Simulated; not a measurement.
System: Ga₂Cu, space group P4/mmm (No. 123).

Starting cell:
```yaml
crystal:
  lattice:
    - [2.77216, 0.00000, 0.00000]
    - [0.00000, 2.77216, 0.00000]
    - [0.00000, 0.00000, 5.66791]
  atoms:
    - { symbol: Ga, position: [0.50000, 0.50000, 0.28317] }
    - { symbol: Ga, position: [0.50000, 0.50000, 0.71683] }
    - { symbol: Cu, position: [0.00000, 0.00000, 0.00000] }
```

How it was computed, with an electronic-structure code: mode Grüneisen parameters, minus d ln(frequency) over d ln(volume), from cells at 0.98 and 1.02 times the rest volume with shape and atoms relaxed, modes matched by rank; plane waves with PAW datasets, Γ-centred k mesh. Level: LDA, no spin polarisation.

wave cutoff 420 eV; k mesh 16×16×8; occupations Fermi–Dirac; smearing width 0.15 eV; phonon method linear response; q mesh 1×1×1.

What does the calculation give for the mode Grüneisen parameters against frequency?

They run from 1.26 to 2.02; none is negative, so every mode shown stiffens under compression.

```json
{"at": "(0 0 0)", "frequency (cm⁻¹)": "75.2", "γ": "1.26"}
{"at": "(0 0 0)", "frequency (cm⁻¹)": "75.2", "γ": "1.26"}
{"at": "(0 0 0)", "frequency (cm⁻¹)": "153.0", "γ": "1.86"}
{"at": "(0 0 0)", "frequency (cm⁻¹)": "153.0", "γ": "1.86"}
{"at": "(0 0 0)", "frequency (cm⁻¹)": "197.4", "γ": "2.02"}
{"at": "(0 0 0)", "frequency (cm⁻¹)": "247.0", "γ": "1.86"}
```

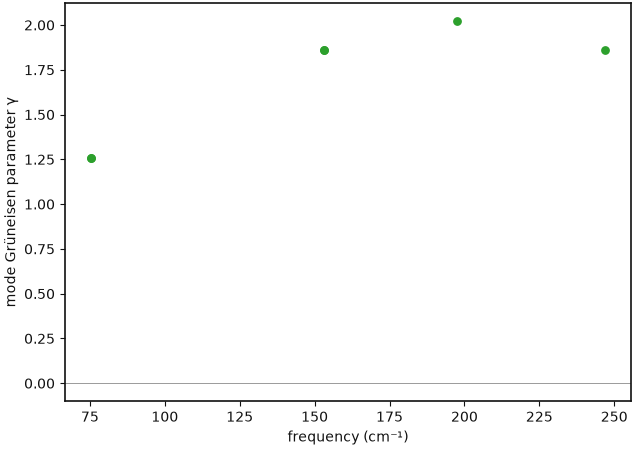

Caveats: metal sensitive to the k mesh.

Wall times: LDA cell relaxation (3 atoms), 60 s; LDA fixed-volume relaxation (2 runs, 3 atoms), 70 to 71 s each; LDA phonon run (3 runs), 4.3 to 4.9 min each. They ran on one thread of Arm Neoverse V1. Launch command: `dft run input.yaml --threads 1 --pin off --max-ram 3072MiB --backend cpu --events-out ev --progress --plain --runs-dir out`. This isn't a like-for-like benchmark. The hosts were shared, and the program was a development build.
